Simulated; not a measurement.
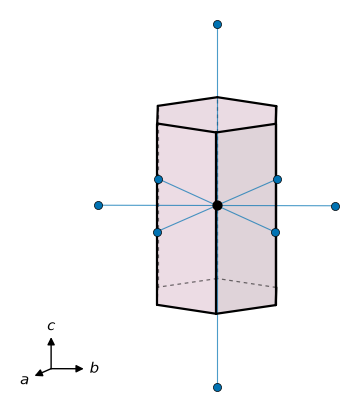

The Wigner–Seitz cell of the crystal's lattice, with lines to the lattice points that define its faces. Crystal: YCuTe2, the input geometry of an electronic-structure calculation (not necessarily at equilibrium). The drawing is computed from the coordinates (standard cell, symmetry found to 0.002 Å).

a = 4.358 Å, b = 4.358 Å, c = 6.901 Å, α = 90.00°, β = 90.00°, γ = 120.00°; space group P3m1 (No. 156).

Question: What is the cell's combinatorial type?

Answer: A hexagonal prism: 8 faces (6 with 4 edges, 2 with 6 edges), 18 edges, 12 vertices. Its volume is that of the primitive cell, 113.5 Å³.

Question: Which lattice vectors do the faces bisect?

Answer:
| example | length (Å) | faces | edges of each | area (Å²) |
| --- | --- | --- | --- | --- |
| a + b | 4.36 | 6 | 4 | 17.4 |
| c | 6.90 | 2 | 6 | 16.4 |

Time and hardware: the PBE single point behind this (4 atoms in its input) took 9.8 s of wall time on one thread (processor not recorded). The program was a development build.
